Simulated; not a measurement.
# Geometry relaxation, with input and output: SnS2 (charge +6) (part 2 of 2)

SnS2 (P6₃mc, 6 atoms in the cell, total charge +6); DFT, PBEsol, plane waves, PAW, no spin polarisation; cutoff 420 eV, 9×9×4 k-mesh, Gaussian smearing of 0.02 eV. The structure derives from a Materials Project entry. Some settings of this run were made unusual or wrong on purpose.

Geometry of the input (Å; fractional positions):
```
3.6758  0.0000  0.0000
-1.8379  3.1834  0.0000
0.0000  0.0000  12.3389
Sn 0.3333  0.6667  0.6250
Sn 0.6667  0.3333  0.1250
S  0.6667  0.3333  0.7434
S  0.3333  0.6667  0.2434
S  0.0000  0.0000  0.0066
S  0.0000  0.0000  0.5066
```

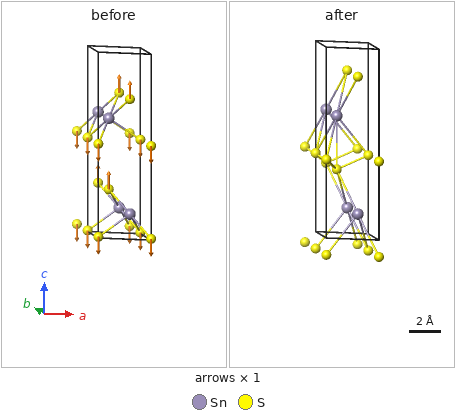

**Figure 1.** Before (left) and after (right) the relaxation, at one scale (ball-and-stick view of the cell of the calculation, repeated 1 × 2 × 1, seen slightly off an axis). The orange arrows give the displacements (without the part carried along by the change of the cell), at true length. Over 17 geometry steps the energy falls by 5.932 eV per cell of the calculation. The largest force component goes from 1.2 to 0.0022 eV/Å. The pressure goes from 2.03 to −0.02 GPa. The line search rejected the trial step at point 13 (counted from 0) and went back. The largest moves relative to the cell, 1.24 Å, are those of S3 and S4. By element the largest moves are S 1.24 Å, Sn 0.04 Å. The volume changes by +2.3 %, with a = b 3.676 → 3.668 Å (−0.2 %), c 12.339 → 12.671 Å (+2.7 %). Distances before and after: S3–S5 3.879 → 2.298 Å, Sn1–S4 4.709 → 3.552 Å, Sn1–S3 2.576 → 3.497 Å, Sn1–S6 2.577 → 3.401 Å. New bonds form: S3–S5 (3.88 → 2.30 Å), S4–S6 (3.88 → 2.30 Å). Bonds break: Sn1–S3 (2.58 → 3.50 Å), Sn1–S6 (2.58 → 3.40 Å), Sn2–S4 (2.58 → 3.50 Å), Sn2–S5 (2.58 → 3.40 Å). Among the angles that change: S3–Sn1–S3 91.0° → 63.3°, Sn1–S3–Sn1 91.0° → 63.3°, S3–Sn1–S6 89.0° → 115.7°. The space group stays P6_3mc (No. 186). A last SCF at the same geometry on a re-selected plane-wave basis shifts the energy by −0.2 meV per cell of the calculation. (Atoms are counted from 1 in the order of the input.)

```
basis re-selected at this cell: Δ(F+E_penalty+E_count) = -2.182e-4 eV, ΔP = -0.019 GPa vs the last step (what re-selecting the basis moved, of the pressure what is left beyond the Pulay correction that the steps carried, after the strain that the cell walked since its last selection, with what the two solves' SCF thresholds leave and, on support functions, any second-order correction that the steps lacked; it is no measure of the basis error at this ecutwfc). This SCF's stress stands 2.73e-2 GPa from its target on what of the cell is left free (relax.cell.stress_tol is 5.00e-2 GPa) and its largest allowed force component is 2.20e-3 eV/Å (relax.f_tol is 5.00e-3 eV/Å): within both
SCF converged after 7 iterations
Free energy (F): -15475.834037 eV
Harris-Foulkes:  -15475.834037 eV  (|F-HF|=3.64e-12)
Internal energy: -15475.832278 eV  (E = F + TS)
E sigma→0 (E₀):  -15475.833158 eV
Entropy (-TS):   -0.001758 eV (-0.293 meV/atom)
Fermi energy:    5.907838 eV
--- Per-component energies (eV) ---
  E_band       = -297.815220
  E_kinetic    = 701.549684
  E_local      = -2515.218106  (includes V_loc(G=0)·N_el)
  E_nonlocal   = 48.748199
  E_hartree    = 1320.265781
  E_xc         = -1078.482400
  E_vxc        = -458.601691  (∫ρ·V_xc dr)
  E_paw        = -10455.437723  (= ΣΔE_a)
  E_vpaw       = -714.824857  (= ΣTr[D̂ρ^β])
  E_aug_tail   = 0.000006  (compensation charges beyond the density's cutoff)
  E_ewald      = -3498.075195
  E_core_change = 0.817477  (= ΣΔE_core)
  E_smearing   = -0.001758  (= −TS)
  E_closure    = 0.000000  (closes the sum)
  E_deformation_potential = 73.441422  (in the stress; not in F)
  Σ components = -15475.834037   (vs F -15475.834037, Δ=0.00e0)
--- Forces (eV/Å), atoms counted from 1 ---
  atom   1  Sn     0.00000000    -0.00000000    -0.00219619
  atom   2  Sn     0.00000000     0.00000000    -0.00219619
  atom   3  S      0.00000000     0.00000000     0.00081261
  atom   4  S      0.00000000    -0.00000000     0.00081261
  atom   5  S     -0.00000000    -0.00000000     0.00138438
  atom   6  S      0.00000000     0.00000000     0.00138438
  max |Σ_I F_I| component: 1.60e-6 eV/Å
--- Stress (GPa, compression-positive) ---
       -0.027260      -0.000000       0.000000
       -0.000000      -0.027260      -0.000000
        0.000000      -0.000000      -0.010032
  P = ⅓ Tr σ = -0.0215 GPa (-0.215 kbar)
--- Band table (eV; the first three rows and the last of 36) ---
  k-point 0: bands = ["-14.3540", "-14.3540", "-14.3540", "-14.3540", "-14.3128", "-14.3121", "-14.2794", "-14.2794", "-14.2794", "-14.2794", "-9.7717", "-9.7650", "-3.0235", "-2.7808", "-0.3539", "0.0592", "2.1526", "2.1526", "2.1544", "2.1544", "3.5417", "4.4888", "4.7329", "6.1254", "6.9557", "6.9557", "6.9613", "6.9613", "9.4415"]
  k-point 1: bands = ["-14.3540", "-14.3540", "-14.3540", "-14.3540", "-14.3127", "-14.3122", "-14.2794", "-14.2794", "-14.2794", "-14.2794", "-9.7707", "-9.7660", "-2.9917", "-2.8207", "-0.2890", "0.0026", "2.1529", "2.1529", "2.1541", "2.1541", "3.6056", "4.1336", "5.1545", "5.9980", "6.9565", "6.9565", "6.9604", "6.9604", "9.4873"]
  k-point 2: bands = ["-14.3540", "-14.3540", "-14.3540", "-14.3540", "-14.3124", "-14.3124", "-14.2794", "-14.2794", "-14.2794", "-14.2794", "-9.7684", "-9.7684", "-2.9102", "-2.9102", "-0.1392", "-0.1392", "2.1535", "2.1535", "2.1535", "2.1535", "3.8019", "3.8019", "5.6453", "5.6453", "6.9585", "6.9585", "6.9585", "6.9585", "9.6141"]
  k-point 35: bands = ["-14.3257", "-14.3257", "-14.3255", "-14.3255", "-14.2966", "-14.2966", "-14.2963", "-14.2963", "-14.2766", "-14.2766", "-6.9288", "-6.9288", "-6.9257", "-6.9257", "-0.2152", "-0.2152", "1.9481", "1.9481", "2.6952", "2.6952", "3.0883", "3.0883", "7.0472", "7.0472", "7.2217", "7.2217", "8.0511", "8.0511", "8.8749"]
--- Relaxed structure (18 steps of the walk, 17 accepted, 1 SCFs on fresh bases) ---
  F+E_penalty+E_count = -15475.83403680 eV   max|allowed force component| = 2.196e-3 eV/Å   (the final SCF, on the basis selected at the relaxed cell)
  cell:  # Å, volume = 147.6538 Å³
    - [3.6682503872712, -2.880788570149357e-11, -3.2836608821808614e-33]
    - [-1.8341251936106517, 3.1767980228333688, -7.22008551153751e-35]
    - [-1.1022472977882969e-32, -6.64368234283357e-33, 12.670568277818004]
  atoms:
    - { symbol: Sn, position: [0.33333333333333337, 0.6666666666666667, 0.6217926497140214] }
    - { symbol: Sn, position: [0.6666666666666667, 0.3333333333333333, 0.12179264971402143] }
    - { symbol: S, position: [0.6666666666666667, 0.3333333333333333, 0.8414188490764117] }
    - { symbol: S, position: [0.33333333333333337, 0.6666666666666667, 0.3414188490764119] }
    - { symbol: S, position: [5.181176644054528e-33, 7.49522715842427e-33, -0.08820949879043324] }
    - { symbol: S, position: [-4.11949763983246e-33, -8.940495175500847e-33, 0.41179050120956673] }
```

### Trajectory as extended XYZ (Å, eV, eV/Å), 19 frames, from step=1 to step=19
```
6
Lattice="3.6758 0.0000 0.0000 -1.8379 3.1834 0.0000 0.0000 0.0000 12.3389" Properties=species:S:1:pos:R:3:forces:R:3 step=1 energy=-15469.90171 pressure_GPa=2.03
Sn    0.0000    2.1223    7.7120    0.0000   0.0000  -0.0052
Sn    1.8379    1.0611    1.5425    0.0000   0.0000  -0.0052
S     1.8379    1.0611    9.1728    0.0000   0.0000   1.1891
S     0.0000    2.1223    3.0034    0.0000   0.0000   1.1891
S     0.0000    0.0000    0.0813    0.0000   0.0000  -1.1837
S     0.0000    0.0000    6.2508    0.0000   0.0000  -1.1837
6
Lattice="3.7270 0.0000 0.0000 -1.8635 3.2277 0.0000 0.0000 0.0000 11.7359" Properties=species:S:1:pos:R:3:forces:R:3 step=2 energy=-15472.48801 pressure_GPa=-2.21
Sn    0.0000    2.1518    7.3348    0.0000   0.0000   0.0110
Sn    1.8635    1.0759    1.4669    0.0000   0.0000   0.0110
S     1.8635    1.0759    8.8655    0.0000   0.0000   0.6892
S     0.0000    2.1518    2.9976    0.0000   0.0000   0.6892
S     0.0000    0.0000   -0.0635    0.0000   0.0000  -0.7002
S     0.0000    0.0000    5.8044    0.0000   0.0000  -0.7002
6
Lattice="3.7168 0.0000 0.0000 -1.8584 3.2189 0.0000 0.0000 0.0000 11.1341" Properties=species:S:1:pos:R:3:forces:R:3 step=3 energy=-15477.77507 pressure_GPa=-2.20
Sn    0.0000    2.1459    6.9594    0.0000   0.0000   0.0177
Sn    1.8584    1.0730    1.3924    0.0000   0.0000   0.0177
S     1.8584    1.0730    8.5152    0.0000   0.0000   0.9307
S     0.0000    2.1459    2.9482    0.0000   0.0000   0.9307
S     0.0000    0.0000   -0.1653    0.0000   0.0000  -0.9484
S     0.0000    0.0000    5.4018    0.0000   0.0000  -0.9484
6
Lattice="3.7041 0.0000 0.0000 -1.8521 3.2078 0.0000 0.0000 0.0000 10.5323" Properties=species:S:1:pos:R:3:forces:R:3 step=4 energy=-15483.91842 pressure_GPa=-1.35
Sn    0.0000    2.1386    6.5841    0.0000   0.0000   0.0188
Sn    1.8521    1.0693    1.3180    0.0000   0.0000   0.0188
S     1.8521    1.0693    8.1687    0.0000   0.0000   1.4864
S     0.0000    2.1386    2.9025    0.0000   0.0000   1.4864
S     0.0000    0.0000   -0.2708    0.0000   0.0000  -1.5051
S     0.0000    0.0000    4.9953    0.0000   0.0000  -1.5051
6
Lattice="3.6945 0.0000 0.0000 -1.8473 3.1996 0.0000 0.0000 0.0000 9.9407" Properties=species:S:1:pos:R:3:forces:R:3 step=5 energy=-15490.75420 pressure_GPa=1.55
Sn    0.0000    2.1330    6.2150    0.0000   0.0000   0.1579
Sn    1.8473    1.0665    1.2447    0.0000   0.0000   0.1579
S     1.8473    1.0665    7.8380    0.0000   0.0000   1.8697
S     0.0000    2.1330    2.8677    0.0000   0.0000   1.8697
S     0.0000    0.0000   -0.3845    0.0000   0.0000  -2.0274
S     0.0000    0.0000    4.5858    0.0000   0.0000  -2.0274
6
Lattice="3.6798 0.0000 0.0000 -1.8399 3.1868 0.0000 0.0000 0.0000 9.5744" Properties=species:S:1:pos:R:3:forces:R:3 step=6 energy=-15495.95952 pressure_GPa=7.52
Sn    0.0000    2.1245    5.9919    0.0000   0.0000   0.4231
Sn    1.8399    1.0623    1.2047    0.0000   0.0000   0.4231
S     1.8399    1.0623    7.6949    0.0000   0.0000   1.0939
S     0.0000    2.1245    2.9077    0.0000   0.0000   1.0939
S     0.0000    0.0000   -0.5219    0.0000   0.0000  -1.5171
S     0.0000    0.0000    4.2653    0.0000   0.0000  -1.5171
6
Lattice="3.6759 0.0000 0.0000 -1.8380 3.1834 0.0000 0.0000 0.0000 9.7066" Properties=species:S:1:pos:R:3:forces:R:3 step=7 energy=-15495.70287 pressure_GPa=10.83
Sn    0.0000    2.1223    6.0986    0.0000   0.0000   0.1507
Sn    1.8380    1.0611    1.2453    0.0000   0.0000   0.1507
S     1.8380    1.0611    7.9302    0.0000   0.0000   1.0398
S     0.0000    2.1223    3.0769    0.0000   0.0000   1.0398
S     0.0000    0.0000   -0.6822    0.0000   0.0000  -1.1904
S     0.0000    0.0000    4.1711    0.0000   0.0000  -1.1904
6
Lattice="3.7268 0.0000 0.0000 -1.8634 3.2275 0.0000 0.0000 0.0000 10.1527" Properties=species:S:1:pos:R:3:forces:R:3 step=8 energy=-15490.22551 pressure_GPa=8.85
Sn    0.0000    2.1517    6.3861    0.0000   0.0000  -0.0757
Sn    1.8634    1.0758    1.3098    0.0000   0.0000  -0.0757
S     1.8634    1.0758    8.4480    0.0000   0.0000   0.2352
S     0.0000    2.1517    3.3717    0.0000   0.0000   0.2352
S     0.0000    0.0000   -0.8741    0.0000   0.0000  -0.1590
S     0.0000    0.0000    4.2022    0.0000   0.0000  -0.1590
6
Lattice="3.8033 0.0000 0.0000 -1.9016 3.2937 0.0000 0.0000 0.0000 10.7552" Properties=species:S:1:pos:R:3:forces:R:3 step=9 energy=-15482.49104 pressure_GPa=3.27
Sn    0.0000    2.1958    6.7564    0.0000   0.0000  -0.1197
Sn    1.9016    1.0979    1.3788    0.0000   0.0000  -0.1197
S     1.9016    1.0979    9.0329    0.0000   0.0000  -0.1764
S     0.0000    2.1958    3.6553    0.0000   0.0000  -0.1764
S     0.0000    0.0000   -1.0009    0.0000   0.0000   0.2959
S     0.0000    0.0000    4.3767    0.0000   0.0000   0.2959
6
Lattice="3.7719 0.0000 0.0000 -1.8859 3.2665 0.0000 0.0000 0.0000 11.3722" Properties=species:S:1:pos:R:3:forces:R:3 step=10 energy=-15479.58250 pressure_GPa=0.49
Sn    0.0000    2.1777    7.1221    0.0000   0.0000  -0.0955
Sn    1.8859    1.0888    1.4360    0.0000   0.0000  -0.0955
S     1.8859    1.0888    9.5141    0.0000   0.0000   0.6416
S     0.0000    2.1777    3.8280    0.0000   0.0000   0.6416
S     0.0000    0.0000   -0.9995    0.0000   0.0000  -0.5461
S     0.0000    0.0000    4.6866    0.0000   0.0000  -0.5461
6
Lattice="3.7392 0.0000 0.0000 -1.8696 3.2383 0.0000 0.0000 0.0000 11.9741" Properties=species:S:1:pos:R:3:forces:R:3 step=11 energy=-15477.13519 pressure_GPa=0.99
Sn    0.0000    2.1588    7.4610    0.0000   0.0000  -0.0175
Sn    1.8696    1.0794    1.4740    0.0000   0.0000  -0.0175
S     1.8696    1.0794   10.1036    0.0000   0.0000  -0.3262
S     0.0000    2.1588    4.1165    0.0000   0.0000  -0.3262
S     0.0000    0.0000   -1.1002    0.0000   0.0000   0.3435
S     0.0000    0.0000    4.8869    0.0000   0.0000   0.3435
6
Lattice="3.7166 0.0000 0.0000 -1.8583 3.2187 0.0000 0.0000 0.0000 12.3289" Properties=species:S:1:pos:R:3:forces:R:3 step=12 energy=-15475.90518 pressure_GPa=-0.16
Sn    0.0000    2.1458    7.6688    0.0000   0.0000  -0.0035
Sn    1.8583    1.0729    1.5043    0.0000   0.0000  -0.0035
S     1.8583    1.0729   10.3859    0.0000   0.0000   0.0193
S     0.0000    2.1458    4.2214    0.0000   0.0000   0.0193
S     0.0000    0.0000   -1.1024    0.0000   0.0000  -0.0157
S     0.0000    0.0000    5.0621    0.0000   0.0000  -0.0157
6
Lattice="3.7000 0.0000 0.0000 -1.8500 3.2043 0.0000 0.0000 0.0000 12.4637" Properties=species:S:1:pos:R:3:forces:R:3 step=13 energy=-15475.77006 pressure_GPa=-0.01
Sn    0.0000    2.1362    7.7476    0.0000   0.0000   0.0069
Sn    1.8500    1.0681    1.5157    0.0000   0.0000   0.0069
S     1.8500    1.0681   10.5007    0.0000   0.0000  -0.0939
S     0.0000    2.1362    4.2688    0.0000   0.0000  -0.0939
S     0.0000    0.0000   -1.1106    0.0000   0.0000   0.0872
S     0.0000    0.0000    5.1213    0.0000   0.0000   0.0872
6
Lattice="3.6195 0.0000 0.0000 -1.8098 3.1346 0.0000 0.0000 0.0000 13.0663" Properties=species:S:1:pos:R:3:forces:R:3 step=14 energy=-15475.52759 pressure_GPa=-0.23 accepted=F
Sn    0.0000    2.0897    8.1052    0.0000   0.0000   0.0482
Sn    1.8098    1.0449    1.5721    0.0000   0.0000   0.0482
S     1.8098    1.0449   10.9903    0.0000   0.0000   0.1381
S     0.0000    2.0897    4.4571    0.0000   0.0000   0.1381
S     0.0000    0.0000   -1.1293    0.0000   0.0000  -0.1862
S     0.0000    0.0000    5.4038    0.0000   0.0000  -0.1862
6
Lattice="3.6599 0.0000 0.0000 -1.8299 3.1695 0.0000 0.0000 0.0000 12.7528" Properties=species:S:1:pos:R:3:forces:R:3 step=15 energy=-15475.69298 pressure_GPa=0.03
Sn    0.0000    2.1130    7.9423    0.0000   0.0000  -0.0373
Sn    1.8299    1.0565    1.5659    0.0000   0.0000  -0.0373
S     1.8299    1.0565   10.7262    0.0000   0.0000  -0.0301
S     0.0000    2.1130    4.3498    0.0000   0.0000  -0.0301
S     0.0000    0.0000   -1.1334    0.0000   0.0000   0.0674
S     0.0000    0.0000    5.2430    0.0000   0.0000   0.0674
6
Lattice="3.6675 0.0000 0.0000 -1.8338 3.1762 0.0000 0.0000 0.0000 12.6487" Properties=species:S:1:pos:R:3:forces:R:3 step=16 energy=-15475.98895 pressure_GPa=0.07
Sn    0.0000    2.1175    7.8616    0.0000   0.0000   0.0085
Sn    1.8338    1.0587    1.5372    0.0000   0.0000   0.0085
S     1.8338    1.0587   10.6436    0.0000   0.0000   0.0029
S     0.0000    2.1175    4.3192    0.0000   0.0000   0.0029
S     0.0000    0.0000   -1.1131    0.0000   0.0000  -0.0116
S     0.0000    0.0000    5.2113    0.0000   0.0000  -0.0116
6
Lattice="3.6700 0.0000 0.0000 -1.8350 3.1783 0.0000 0.0000 0.0000 12.6811" Properties=species:S:1:pos:R:3:forces:R:3 step=17 energy=-15475.70173 pressure_GPa=-0.11
Sn    0.0000    2.1189    7.8849    0.0000   0.0000  -0.0031
Sn    1.8350    1.0594    1.5444    0.0000   0.0000  -0.0031
S     1.8350    1.0594   10.6697    0.0000   0.0000   0.0244
S     0.0000    2.1189    4.3291    0.0000   0.0000   0.0244
S     0.0000    0.0000   -1.1181    0.0000   0.0000  -0.0213
S     0.0000    0.0000    5.2225    0.0000   0.0000  -0.0213
6
Lattice="3.6683 0.0000 0.0000 -1.8341 3.1768 0.0000 0.0000 0.0000 12.6706" Properties=species:S:1:pos:R:3:forces:R:3 step=18 energy=-15475.83382 pressure_GPa=-0.00
Sn    0.0000    2.1179    7.8785    0.0000   0.0000  -0.0022
Sn    1.8341    1.0589    1.5432    0.0000   0.0000  -0.0022
S     1.8341    1.0589   10.6613    0.0000   0.0000   0.0008
S     0.0000    2.1179    4.3260    0.0000   0.0000   0.0008
S     0.0000    0.0000   -1.1177    0.0000   0.0000   0.0014
S     0.0000    0.0000    5.2176    0.0000   0.0000   0.0014
6
Lattice="3.6683 0.0000 0.0000 -1.8341 3.1768 0.0000 0.0000 0.0000 12.6706" Properties=species:S:1:pos:R:3:forces:R:3 step=19 energy=-15475.83404 pressure_GPa=-0.02
Sn    0.0000    2.1179    7.8785    0.0000   0.0000  -0.0022
Sn    1.8341    1.0589    1.5432    0.0000   0.0000  -0.0022
S     1.8341    1.0589   10.6613    0.0000   0.0000   0.0008
S     0.0000    2.1179    4.3260    0.0000   0.0000   0.0008
S     0.0000    0.0000   -1.1177    0.0000   0.0000   0.0014
S     0.0000    0.0000    5.2176    0.0000   0.0000   0.0014
```

### What the run reported

- outcome: converged
- space group (tolerance 0.01 Å): P6₃mc (186)
- electrons treated: 46
- free energy: −15475.8340 eV
- Fermi energy: 5.908 eV
- gap on the k-point mesh: none (metallic)
- pressure: −0.02 GPa
- final volume: 147.65 Å³
- largest force (length of the vector) at the end: 0.002 eV/Å
- final cell: a = 3.668 Å, b = 3.668 Å, c = 12.671 Å, α = 90.00°, β = 90.00°, γ = 120.00°
- wall time: 44 s (CPU time 2.8 min)
- peak memory: 0.55 GiB

The input was spoiled on purpose: a charge that the system can't hold (`total_charge`). The cell cannot bind or give up so many electrons; the background charge dominates. The run converged all the same; its numbers are those of the faulty input and shouldn't be used.

Hardware used: 4 threads of Intel Xeon 6975P-C (Granite Rapids). The host was shared with other jobs. The program was a development build.
